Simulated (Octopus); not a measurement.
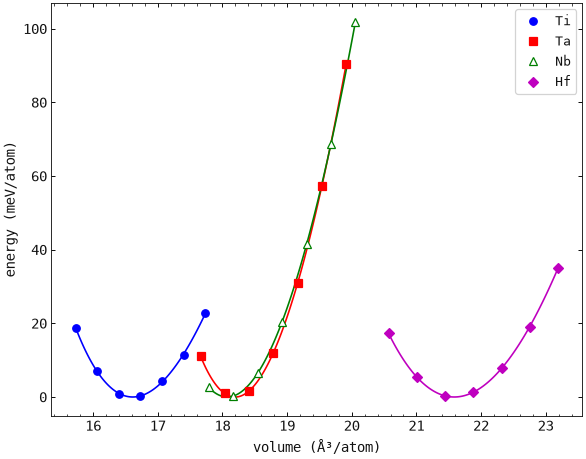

The figure shows the energy against volume, with one curve for each element, for Hf, Nb, Ta and Ti (all in space group Fm-3m (No. 225)).

Calculation (Octopus 16.4): DFT on a real-space grid with pseudopotentials, no spin polarisation; energies at scaled volumes of the given cell, shape and fractions fixed, counted from the fit's minimum, third-order Birch-Murnaghan fit. Level: PBEsol.

occupations Fermi–Dirac; smearing width 0.05 eV; potentials pseudodojo_pbesol.

Settings that differ: Ti: k mesh 11×11×11; Ta: k mesh 11×11×11; Nb: k mesh 11×11×11; Hf: k mesh 10×10×10.

Tabulate the plotted points.

Ti:
| volume (Å³/atom) | energy (meV/atom) |
| --- | --- |
| 15.73 | 18.85 |
| 16.06 | 6.93 |
| 16.40 | 0.91 |
| 16.73 | 0.31 |
| 17.07 | 4.29 |
| 17.40 | 11.48 |
| 17.73 | 22.74 |

Ta:
| volume (Å³/atom) | energy (meV/atom) |
| --- | --- |
| 17.66 | 11.12 |
| 18.04 | 0.96 |
| 18.41 | 1.70 |
| 18.79 | 11.99 |
| 19.16 | 31.02 |
| 19.54 | 57.42 |
| 19.92 | 90.50 |

Nb:
| volume (Å³/atom) | energy (meV/atom) |
| --- | --- |
| 17.79 | 3 |
| 18.16 | 0 |
| 18.54 | 6 |
| 18.92 | 20 |
| 19.30 | 41 |
| 19.68 | 69 |
| 20.06 | 102 |

Hf:
| volume (Å³/atom) | energy (meV/atom) |
| --- | --- |
| 20.57 | 17.35 |
| 21.01 | 5.35 |
| 21.44 | 0.30 |
| 21.88 | 1.39 |
| 22.32 | 7.87 |
| 22.76 | 19.08 |
| 23.20 | 35.16 |

Time and hardware: 32 timed runs behind this (PBEsol equation of state) took 2 to 25 min of wall time each (median 3 min), on one thread of various AMD EPYC, Arm Neoverse and Intel Xeon processors. The hosts were shared with other jobs.
